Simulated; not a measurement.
System: K$_{4}$HgAs$_{2}$, space group R-3m (No. 166), 7 atoms in the primitive cell, relaxed with r2SCAN.

```cif
data_structure
_symmetry_space_group_name_H-M 'P 1'
_symmetry_Int_Tables_number 1
_cell_length_a 9.8722
_cell_length_b 9.8722
_cell_length_c 9.8722
_cell_angle_alpha 33.881
_cell_angle_beta 33.881
_cell_angle_gamma 33.881
_cell_volume 266.48
loop_
_atom_site_label
_atom_site_type_symbol
_atom_site_fract_x
_atom_site_fract_y
_atom_site_fract_z
_atom_site_occupancy
K1 K 0.38862 0.38862 0.38862 1
K2 K 0.61138 0.61138 0.61138 1
K3 K 0.20734 0.20734 0.20734 1
K4 K 0.79266 0.79266 0.79266 1
Hg1 Hg 0.00000 0.00000 0.00000 1
As1 As 0.08919 0.08919 0.08919 1
As2 As 0.91081 0.91081 0.91081 1
```

Level of theory: PBE, built-in PAW set, no spin polarisation, no spin-orbit coupling, 6×6×6 k mesh, 420 eV cutoff.

What does the calculation give for the electronic structure?

There is a gap; over the k points computed it is 0.77 eV (indirect; the smallest direct gap on the k mesh is 0.83 eV). Within the window shown, the tallest peak of the filled states lies 6.7 eV under the valence-band top, at about 15 states per eV and cell.

Spin-orbit coupling is left out, which matters for Hg and As. LDA, GGA and most meta-GGA functionals understate gaps.

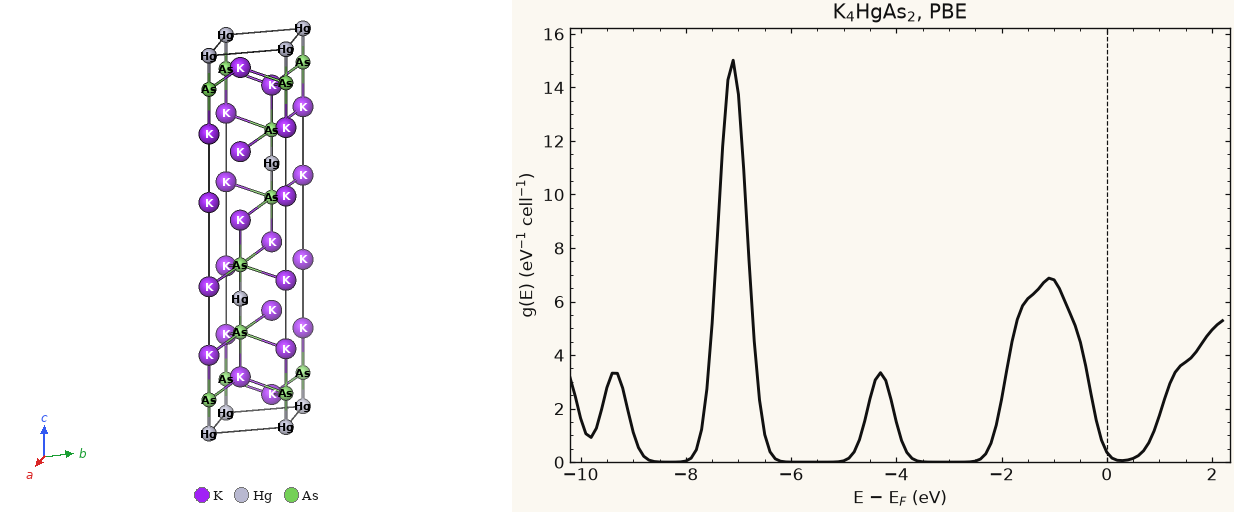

Density of states, beside the structure. Energies are counted from the Fermi level. The DOS curve is built from the levels of the k mesh with Gaussians 0.55 eV wide, which also blur the band edges; ripples of that width can come from the mesh.

The PBE band structure behind this (7 atoms in its input) needed 16 s on 2 threads of AMD EPYC 7R13 (Zen 3). Launch command: `dft run input.yaml --threads 2 --pin off --max-ram 29491MiB --backend cpu --events-out ev --progress --plain --runs-dir out`. The host was shared, so the time is rough. The program was a development build.
